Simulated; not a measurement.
**Geometry relaxation, with input and output: TaN (part 1 of 3)**

- system: TaN (slab, 32 atoms in the cell)
- method: DFT PBE+D3(BJ), scalar-relativistic, plane waves, PAW, no spin polarisation

The structure derives from an entry of the Crystallography Open Database. The input holds or restrains some coordinates. It belongs to a series of runs on one base structure; here: clean slab, lower planes held.

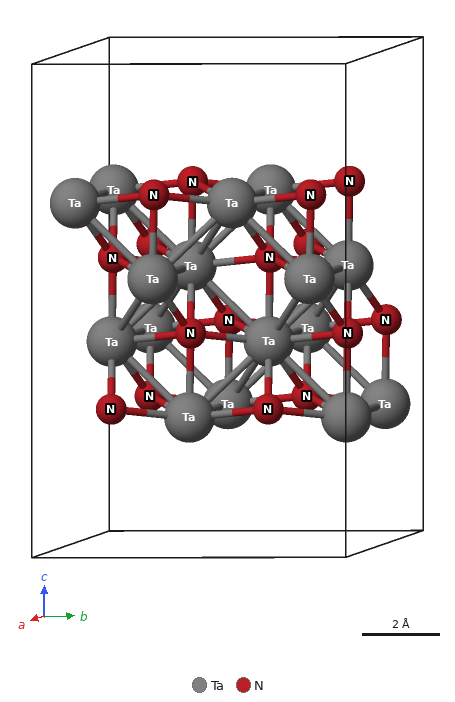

The input geometry (ball-and-stick view of the cell of the calculation, with the vacuum cut short, seen slightly off an axis). An atom can appear more than once, as a periodic image.

## Input
```yaml
crystal:
  lattice:
    - [5.8570264691, 0.0, 0.0]
    - [-2.9285132345, 7.676225948, 0.0]
    - [0.0, 0.0, 22.0280172621]
  atoms:
    - { symbol: Ta, position: [0.2159659585, 0.9319319171, 0.3631738574] }
    - { symbol: Ta, position: [0.2159659585, 0.4319319171, 0.3631738574] }
    - { symbol: Ta, position: [0.7159659585, 0.9319319171, 0.3631738574] }
    - { symbol: Ta, position: [0.7159659585, 0.4319319171, 0.3631738574] }
    - { symbol: "N", position: [0.8591591502, 0.7183183005, 0.3775766093] }
    - { symbol: "N", position: [0.8591591502, 0.2183183005, 0.3775766093] }
    - { symbol: "N", position: [0.3591591502, 0.7183183005, 0.3775766093] }
    - { symbol: "N", position: [0.3591591502, 0.2183183005, 0.3775766093] }
    - { symbol: Ta, position: [0.0751251088, 0.6502502176, 0.4495903685] }
    - { symbol: Ta, position: [0.0751251088, 0.1502502176, 0.4495903685] }
    - { symbol: Ta, position: [0.5751251088, 0.6502502176, 0.4495903685] }
    - { symbol: Ta, position: [0.5751251088, 0.1502502176, 0.4495903685] }
    - { symbol: "N", position: [0.7183183005, 0.436636601, 0.4639931204] }
    - { symbol: "N", position: [0.7183183005, 0.936636601, 0.4639931204] }
    - { symbol: "N", position: [0.2183183005, 0.436636601, 0.4639931204] }
    - { symbol: "N", position: [0.2183183005, 0.936636601, 0.4639931204] }
    - { symbol: Ta, position: [0.934284259, 0.3685685181, 0.5360068796] }
    - { symbol: Ta, position: [0.934284259, 0.8685685181, 0.5360068796] }
    - { symbol: Ta, position: [0.434284259, 0.3685685181, 0.5360068796] }
    - { symbol: Ta, position: [0.434284259, 0.8685685181, 0.5360068796] }
    - { symbol: "N", position: [0.5774774507, 0.1549549015, 0.5504096315] }
    - { symbol: "N", position: [0.5774774507, 0.6549549015, 0.5504096315] }
    - { symbol: "N", position: [0.0774774507, 0.1549549015, 0.5504096315] }
    - { symbol: "N", position: [0.0774774507, 0.6549549015, 0.5504096315] }
    - { symbol: Ta, position: [0.7934434093, 0.0868868185, 0.6224233907] }
    - { symbol: Ta, position: [0.7934434093, 0.5868868185, 0.6224233907] }
    - { symbol: Ta, position: [0.2934434093, 0.0868868185, 0.6224233907] }
    - { symbol: Ta, position: [0.2934434093, 0.5868868185, 0.6224233907] }
    - { symbol: "N", position: [0.436636601, 0.873273202, 0.6368261426] }
    - { symbol: "N", position: [0.436636601, 0.373273202, 0.6368261426] }
    - { symbol: "N", position: [0.936636601, 0.873273202, 0.6368261426] }
    - { symbol: "N", position: [0.936636601, 0.373273202, 0.6368261426] }
basis:
  ecutwfc: 420
kpoints:
  mp_grid: { grid: [4, 3, 1] }
hamiltonian:
  xc: pbe
  dispersion: d3bj
scf:
  occupations: { method: gaussian, width: 0.1 }
output:
  forces: true
  eigenvalues: true
  write_density: true
  write_potential: true
  elf: true
  volumetric_format: npy
relax:
  adjacent_minimum: "off"
  f_tol: 0.03
  max_steps: 70
  constraints: [{ sites: [0, 1, 2, 3, 4, 5, 6, 7, 8, 9, 10, 11, 12, 13, 14, 15] }]
efield:
  axis: 3
  dipole_correction: true
  ramp_width: 0.04
```

Hardware: 4 threads of Intel Xeon (Granite Rapids), 32 GiB of memory available, shared host.

Launched with:
```bash
dft run input.yaml --threads 4 --pin off --max-ram 10240MiB --backend cpu --events-out ev --progress --plain --runs-dir out
```

## Output
```
Warning: crystal.symmetry: narrowed to the stabiliser of the k-point mesh — unitary ops 8 → 4; excluded 4 operations that carry a point of the 4×3×1 mesh (shift [0, 0, 0]) off the mesh (the run samples exactly the mesh kpoints.mp_grid names, as under crystal.symmetry.detect: false, and its converged state has the mesh's symmetry, not the crystal's; ε∞, the Born charges and the force constants of a linear response (`dielectric:` by the response, `phonons.method: dfpt`) are averaged over those of the crystal's operations that the state keeps within a tolerance, where `mesh_tensors`, `unaveraged_element` or `gamma_mean_max_change_ev_ang2` stands beside them; a row that `dielectric.field_direction` solves alone is averaged likewise, with nothing beside; a Γ-centred mesh of equal divisions is mapped onto itself by every operation and keeps the whole group, as does a half-shifted one under kpoints.further_shifts: images)
Engine: dft, x86_64-unknown-linux-gnu
Pseudopotentials: kind: paw
Pseudopotential: Ta, paw, valence charge 13, recommended cutoff 420 eV (normal), Ta.paw
Pseudopotential: N, paw, valence charge 5, recommended cutoff 420 eV (normal), N.paw
Functional definition: PBE
  parameter kappa = 0.804
  parameter beta = 0.06672455060314922
  exchange = pbe_x(kappa = kappa, mu = beta*pi^2/3)
  correlation = pbe_c(beta = beta)
Crystal: 32 atoms, lattice volume = 990.377 Å³
Basis set: ecut = 420 eV, 19389 PW (Γ), exchange–correlation on 80×120×300 points (8 copies of the dense FFT grid, shifted against one another)
Bands: 176, of which v1, the nominal top of the filled ones, is band 144 counted from 1 (143 counted from 0)
Symmetry: 4 space group operations
k-points: 7 of 12 (time reversal used)
Non-local potential: Ta, projectors of the file, l = 0: 3, l = 1: 2, l = 2: 2, l = 3: 1
Non-local potential: N, projectors of the file, l = 0: 2, l = 1: 2, l = 2: 1
PAW form: soft (Blöchl's): semilocal exchange-correlation on the pseudo side does not see the compensation charge
PAW one-centre angular grid: Ta, 590 points (default); XC on 64 Gauss nodes
PAW one-centre angular grid: N, 110 points (default); XC on 64 Gauss nodes
Initial density: superposition of atomic densities (neutral atoms: chi_scale 0, normalization atom), corrected by the library's trained network
Initial wavefunctions: pseudopotential atomic-orbital guess
Functional: x = pbe(κ = 0.804, μ = 0.2195149727645171), c = pbe(β = 0.06672455060314922)
SCF iter   1: F=—  HF=-165089.130426 eV  |F-HF|=—  |Δ(HF+E_count)|=         —  Δρ=6.43e-3  dr2=1.06e0  ethr=1.77e-3  p=-0.046 e·Å  D=-8.33e-3 V/Å  ΔV_dip=0.18 eV  dr2_dipole=5.71e-1  V_vac-E_F(+/−)=3.98/3.80 eV  ⟨swp⟩=9.7  Hψ=6588  notcnv=0  defer=7
efield: sawtooth ramp at fractional position 0.9800 (placed from the atoms, in the widest stretch of the axis that holds none; the zero of the levels goes with the place), width 0.0400; the density the first Hamiltonian is built on has a dipole p = -0.046 e·Å; the dipole correction subtracts the counter field D = -8.33e-3 V/Å, which shifts the + side's vacuum level by +0.18 eV against the − side's; the planar-averaged density in the ramp window peaks in size at 3.5e-5 e/Å³
preconditioner: auto → LDOS  [metal: Δε(μ)=0.018 eV  Ē_g=8.427 eV  σ=0.100 eV  W_gap=0.10  n_scr=172 (ndim 8)  ℏωp=14.9 eV  f_vac=0.568  D(μ)=20.11/eV (n_scr^D=124)  β→1.0]
SCF iter   2: F=—  HF=-165089.065360 eV  |F-HF|=—  |Δ(HF+E_count)|=   6.51e-2  Δρ=3.08e-3  dr2=3.99e-1  ethr=3.70e-4  p=0.082 e·Å  D=1.50e-2 V/Å  ΔV_dip=-0.33 eV  dr2_dipole=9.79e-2  V_vac-E_F(+/−)=3.71/4.04 eV  ⟨swp⟩=3.0  Hψ=1893  notcnv=0  defer=158
SCF iter   3: F=—  HF=-165089.080183 eV  |F-HF|=—  |Δ(HF+E_count)|=   1.48e-2  Δρ=1.62e-3  dr2=8.24e-2  ethr=1.39e-4  p=0.073 e·Å  D=1.33e-2 V/Å  ΔV_dip=-0.29 eV  dr2_dipole=1.89e-2  V_vac-E_F(+/−)=3.74/4.03 eV  ⟨swp⟩=2.0  Hψ=1577  notcnv=0  defer=158
SCF iter   4: F=—  HF=-165089.066729 eV  |F-HF|=—  |Δ(HF+E_count)|=   1.35e-2  Δρ=5.94e-4  dr2=1.61e-2  ethr=2.86e-5  p=0.098 e·Å  D=1.80e-2 V/Å  ΔV_dip=-0.40 eV  dr2_dipole=4.79e-3  V_vac-E_F(+/−)=3.70/4.10 eV  ⟨swp⟩=2.1  Hψ=1535  notcnv=0  defer=158
SCF iter   5: F=—  HF=-165089.066895 eV  |F-HF|=—  |Δ(HF+E_count)|=   1.66e-4  Δρ=2.13e-4  dr2=1.47e-3  ethr=5.59e-6  p=0.107 e·Å  D=1.96e-2 V/Å  ΔV_dip=-0.43 eV  dr2_dipole=2.16e-4  V_vac-E_F(+/−)=3.69/4.12 eV  ⟨swp⟩=2.0  Hψ=1457  notcnv=0  defer=141
SCF iter   6: F=—  HF=-165089.067133 eV  |F-HF|=—  |Δ(HF+E_count)|=   2.38e-4  Δρ=7.92e-5  dr2=1.67e-4  ethr=5.10e-7  p=0.110 e·Å  D=2.02e-2 V/Å  ΔV_dip=-0.44 eV  dr2_dipole=1.15e-5  V_vac-E_F(+/−)=3.69/4.13 eV  ⟨swp⟩=2.3  Hψ=1559  notcnv=0  defer=141
SCF iter   7: F=-165089.067210 eV  HF=-165089.067206 eV  |F-HF|=4.30e-6  |Δ(HF+E_count)|=   7.25e-5  Δρ=4.15e-5  dr2=2.12e-5  ethr=7.81e-9  p=0.112 e·Å  D=2.05e-2 V/Å  ΔV_dip=-0.45 eV  dr2_dipole=2.48e-7  V_vac-E_F(+/−)=3.69/4.14 eV  ⟨swp⟩=27.9  Hψ=14886  notcnv=0
SCF 1 converged in 7 iterations: F = -165089.067210 eV  dr2 = 2.12e-5
  greatest PAW one-centre occupation: 0.999 electrons in one spin orbital (limit 2), on the Ta atom at site 11 (counted from 0), in its partial waves of l = 0
relax step   1: F+E_penalty+E_count = -165089.06720986 eV  Δ(F+E_penalty+E_count) = +0.000e0 eV  max|allowed force component| = 1.498e0 eV/Å  Δτ_max = 0.0000 Å  (7 SCF iters, dr2 threshold 2.25e-5 eV, accepted)
Initial density: handed on by an earlier stage of this run
Initial wavefunctions: those handed on with the density
iter 1 solved again at ethr=2.15e-4 eV; its pass at ethr=3.10e-3 eV (dr2=6.18e-1 eV) is discarded
SCF iter   1: F=—  HF=-165089.723311 eV  |F-HF|=—  |Δ(HF+E_count)|=         —  Δρ=5.28e-3  dr2=5.65e-1  ethr=2.15e-4  p=0.112 e·Å  D=2.05e-2 V/Å  ΔV_dip=-0.45 eV  dr2_dipole=1.61e-1  V_vac-E_F(+/−)=3.67/4.12 eV  ⟨swp⟩=2.0  Hψ=3775  notcnv=0  defer=157
efield: sawtooth ramp at fractional position 0.9800 (handed on by an earlier solve), width 0.0400; the density the first Hamiltonian is built on has a dipole p = 0.112 e·Å; the dipole correction subtracts the counter field D = 2.05e-2 V/Å, which shifts the + side's vacuum level by -0.45 eV against the − side's; the planar-averaged density in the ramp window peaks in size at 4.9e-6 e/Å³
preconditioner: auto → LDOS  [metal: Δε(μ)=0.036 eV  Ē_g=8.488 eV  σ=0.100 eV  W_gap=0.20  n_scr=172 (ndim 8)  ℏωp=14.9 eV  f_vac=0.566  D(μ)=22.27/eV (n_scr^D=138)  β→1.0]
SCF iter   2: F=—  HF=-165089.651395 eV  |F-HF|=—  |Δ(HF+E_count)|=   7.19e-2  Δρ=3.08e-3  dr2=1.62e-1  ethr=1.96e-4  p=0.169 e·Å  D=3.10e-2 V/Å  ΔV_dip=-0.68 eV  dr2_dipole=3.46e-3  V_vac-E_F(+/−)=3.47/4.15 eV  ⟨swp⟩=3.0  Hψ=2282  notcnv=0  defer=157
SCF iter   3: F=—  HF=-165089.615105 eV  |F-HF|=—  |Δ(HF+E_count)|=   3.63e-2  Δρ=7.92e-4  dr2=1.91e-2  ethr=5.62e-5  p=0.155 e·Å  D=2.84e-2 V/Å  ΔV_dip=-0.63 eV  dr2_dipole=3.17e-3  V_vac-E_F(+/−)=3.53/4.16 eV  ⟨swp⟩=2.7  Hψ=2172  notcnv=0  defer=157
SCF iter   4: F=—  HF=-165089.610886 eV  |F-HF|=—  |Δ(HF+E_count)|=   4.22e-3  Δρ=2.18e-4  dr2=1.54e-3  ethr=6.63e-6  p=0.161 e·Å  D=2.94e-2 V/Å  ΔV_dip=-0.65 eV  dr2_dipole=3.25e-4  V_vac-E_F(+/−)=3.51/4.16 eV  ⟨swp⟩=3.4  Hψ=2558  notcnv=0  defer=154
SCF iter   5: F=—  HF=-165089.610801 eV  |F-HF|=—  |Δ(HF+E_count)|=   8.47e-5  Δρ=9.73e-5  dr2=3.59e-4  ethr=5.36e-7  p=0.163 e·Å  D=2.97e-2 V/Å  ΔV_dip=-0.66 eV  dr2_dipole=2.90e-5  V_vac-E_F(+/−)=3.51/4.17 eV  ⟨swp⟩=2.3  Hψ=1818  notcnv=0  defer=154
SCF iter   6: F=-165089.610805 eV  HF=-165089.610833 eV  |F-HF|=2.88e-5  |Δ(HF+E_count)|=   3.25e-5  Δρ=3.63e-5  dr2=4.54e-5  ethr=3.47e-8  p=0.164 e·Å  D=2.99e-2 V/Å  ΔV_dip=-0.66 eV  dr2_dipole=3.11e-6  V_vac-E_F(+/−)=3.51/4.17 eV  ⟨swp⟩=28.3  Hψ=15488  notcnv=0
SCF 2 converged in 6 iterations: F = -165089.610805 eV  dr2 = 4.54e-5
[... from here on the iterations of each SCF are left out, up to the last one ...]
relax step   2: F+E_penalty+E_count = -165089.61080453 eV  Δ(F+E_penalty+E_count) = -5.436e-1 eV  max|allowed force component| = 8.548e-1 eV/Å  Δτ_max = 0.0946 Å  (6 SCF iters, dr2 threshold 1.00e-4 eV, accepted)
efield: sawtooth ramp at fractional position 0.9800 (handed on by an earlier solve), width 0.0400; the density the first Hamiltonian is built on has a dipole p = 0.164 e·Å; the dipole correction subtracts the counter field D = 2.99e-2 V/Å, which shifts the + side's vacuum level by -0.66 eV against the − side's; the planar-averaged density in the ramp window peaks in size at 4.6e-6 e/Å³
preconditioner: auto → LDOS  [metal: Δε(μ)=0.006 eV  Ē_g=8.534 eV  σ=0.100 eV  W_gap=0.03  n_scr=172 (ndim 8)  ℏωp=14.9 eV  f_vac=0.566  D(μ)=22.65/eV (n_scr^D=138)  β→1.0]
SCF 3 converged in 7 iterations: F = -165089.771359 eV  dr2 = 8.70e-6
relax step   3: F+E_penalty+E_count = -165089.77135872 eV  Δ(F+E_penalty+E_count) = -1.606e-1 eV  max|allowed force component| = 3.783e-1 eV/Å  Δτ_max = 0.0697 Å  (7 SCF iters, dr2 threshold 4.57e-5 eV, accepted)
efield: sawtooth ramp at fractional position 0.9800 (handed on by an earlier solve), width 0.0400; the density the first Hamiltonian is built on has a dipole p = 0.165 e·Å; the dipole correction subtracts the counter field D = 3.02e-2 V/Å, which shifts the + side's vacuum level by -0.67 eV against the − side's; the planar-averaged density in the ramp window peaks in size at 4.5e-6 e/Å³
preconditioner: auto → LDOS  [metal: Δε(μ)=0.013 eV  Ē_g=8.528 eV  σ=0.100 eV  W_gap=0.07  n_scr=172 (ndim 8)  ℏωp=14.9 eV  f_vac=0.566  D(μ)=24.04/eV (n_scr^D=146)  β→1.0]
SCF 4 converged in 7 iterations: F = -165089.806859 eV  dr2 = 5.91e-6
relax step   4: F+E_penalty+E_count = -165089.80685904 eV  Δ(F+E_penalty+E_count) = -3.550e-2 eV  max|allowed force component| = 1.938e-1 eV/Å  Δτ_max = 0.0436 Å  (7 SCF iters, dr2 threshold 2.80e-5 eV, accepted)
efield: sawtooth ramp at fractional position 0.9800 (handed on by an earlier solve), width 0.0400; the density the first Hamiltonian is built on has a dipole p = 0.151 e·Å; the dipole correction subtracts the counter field D = 2.76e-2 V/Å, which shifts the + side's vacuum level by -0.61 eV against the − side's; the planar-averaged density in the ramp window peaks in size at 4.3e-6 e/Å³
preconditioner: auto → LDOS  [metal: Δε(μ)=0.009 eV  Ē_g=8.522 eV  σ=0.100 eV  W_gap=0.05  n_scr=172 (ndim 8)  ℏωp=14.9 eV  f_vac=0.565  D(μ)=24.12/eV (n_scr^D=146)  β→1.0]
SCF 5 converged in 5 iterations: F = -165089.811471 eV  dr2 = 2.11e-6
relax step   5: F+E_penalty+E_count = -165089.81147149 eV  Δ(F+E_penalty+E_count) = -4.612e-3 eV  max|allowed force component| = 2.600e-2 eV/Å  Δτ_max = 0.0123 Å  (5 SCF iters, dr2 threshold 7.36e-6 eV, accepted)
iter 1 solved again at ethr=7.76e-10 eV; its pass at ethr=3.10e-3 eV (dr2=2.24e-6 eV) is discarded
SCF iter   1: F=—  HF=-165089.811760 eV  |F-HF|=—  |Δ(HF+E_count)|=         —  Δρ=9.48e-6  dr2=2.22e-6  ethr=7.76e-10  p=0.151 e·Å  D=2.76e-2 V/Å  ΔV_dip=-0.61 eV  dr2_dipole=7.35e-8  V_vac-E_F(+/−)=3.60/4.21 eV  ⟨swp⟩=1.0  Hψ=2898  notcnv=0
efield: sawtooth ramp at fractional position 0.9800 (handed on by an earlier solve), width 0.0400; the density the first Hamiltonian is built on has a dipole p = 0.151 e·Å; the dipole correction subtracts the counter field D = 2.76e-2 V/Å, which shifts the + side's vacuum level by -0.61 eV against the − side's; the planar-averaged density in the ramp window peaks in size at 4.3e-6 e/Å³
preconditioner: auto → LDOS  [metal: Δε(μ)=0.009 eV  Ē_g=8.524 eV  σ=0.100 eV  W_gap=0.05  n_scr=172 (ndim 8)  ℏωp=14.9 eV  f_vac=0.565  D(μ)=24.09/eV (n_scr^D=146)  β→1.0]
SCF iter   2: F=—  HF=-165089.811473 eV  |F-HF|=—  |Δ(HF+E_count)|=   2.87e-4  Δρ=8.83e-6  dr2=9.74e-7  ethr=7.72e-10  p=0.152 e·Å  D=2.77e-2 V/Å  ΔV_dip=-0.61 eV  dr2_dipole=1.16e-9  V_vac-E_F(+/−)=3.60/4.21 eV  ⟨swp⟩=3.0  Hψ=2137  notcnv=0
SCF iter   3: F=—  HF=-165089.811473 eV  |F-HF|=—  |Δ(HF+E_count)|=   8.43e-8  Δρ=3.46e-6  dr2=2.48e-7  ethr=3.38e-10  p=0.152 e·Å  D=2.77e-2 V/Å  ΔV_dip=-0.61 eV  dr2_dipole=9.51e-9  V_vac-E_F(+/−)=3.60/4.21 eV  ⟨swp⟩=2.6  Hψ=2052  notcnv=0
SCF iter   4: F=-165089.811473 eV  HF=-165089.811473 eV  |F-HF|=3.07e-8  |Δ(HF+E_count)|=   7.97e-8  Δρ=1.61e-6  dr2=5.79e-8  ethr=3.47e-11  p=0.152 e·Å  D=2.77e-2 V/Å  ΔV_dip=-0.61 eV  dr2_dipole=1.43e-9  V_vac-E_F(+/−)=3.60/4.21 eV  ⟨swp⟩=16.9  Hψ=10250  notcnv=0
SCF 6 converged in 4 iterations: F = -165089.811473 eV  dr2 = 5.79e-8
relax step   6: F+E_penalty+E_count = -165089.81147286 eV  Δ(F+E_penalty+E_count) = -1.363e-6 eV  max|allowed force component| = 2.593e-2 eV/Å  Δτ_max = 0.0000 Å  (4 SCF iters, accepted)
```

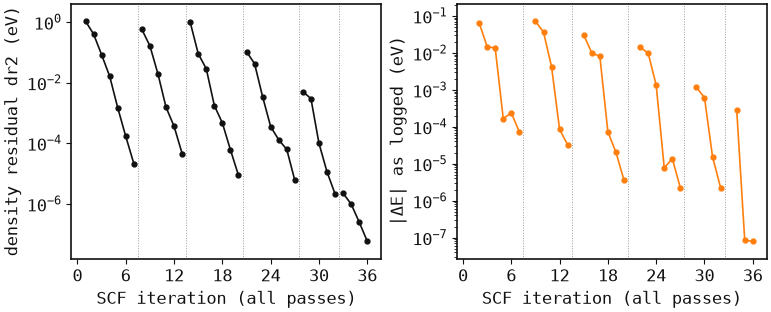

Convergence of the self-consistent field: density residual dr2 and size of the energy change against the SCF iteration. The dotted lines part the SCF passes of the relaxation: geometry steps, rejected trials and re-solves on a re-selected basis. The 6 passes take 4 to 7 iterations each, 36 in all.

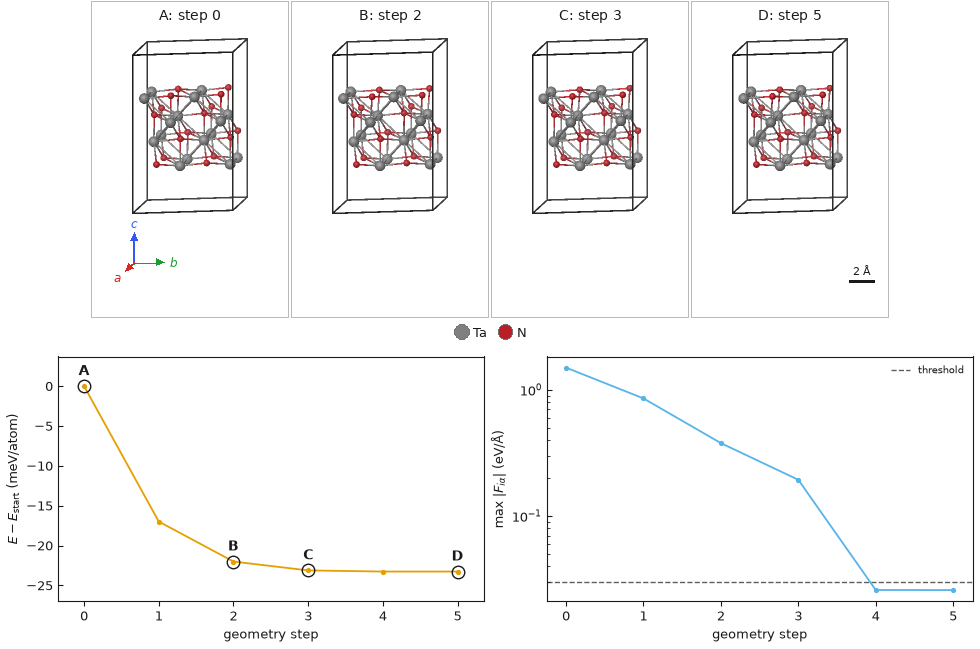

Frames of the restrained relaxation (ball-and-stick view of the cell of the calculation, with the vacuum cut short, seen slightly off an axis) above the curves, on which the letters mark them (the first geometry is step 0 here and step 1 in the log).

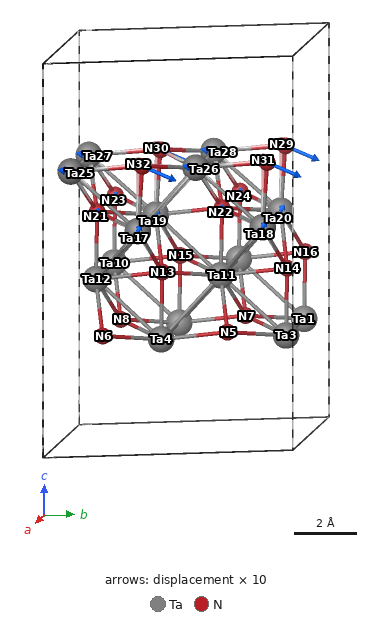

Start (faint) and end (solid) with the displacements as blue arrows, magnified 10 times (ball-and-stick view of the cell of the calculation, with the vacuum cut short, seen slightly off an axis). After 5 geometry steps the energy has fallen by 23.3 meV per atom. Largest force component left free by the constraints: 1.5 eV/Å at the start, 0.026 eV/Å at the end. The largest moves, 0.14 Å, are those of N29, N30, N31 and N32. Largest moves by element: N 0.14 Å, Ta 0.05 Å. The lattice vectors keep their values. Among the contacts that change: Ta25–N32 2.221 → 2.390 Å, Ta25–N29 2.221 → 2.087 Å, Ta17–N32 2.221 → 2.152 Å, Ta17–Ta26 2.929 → 2.879 Å. Among the angles that change: Ta25–N29–Ta27 82.5° → 89.1°, Ta20–N29–Ta25 82.5° → 85.6°, Ta25–N29–Ta28 135.3° → 133.1°. (Atoms are counted from 1 in the order of the input.)
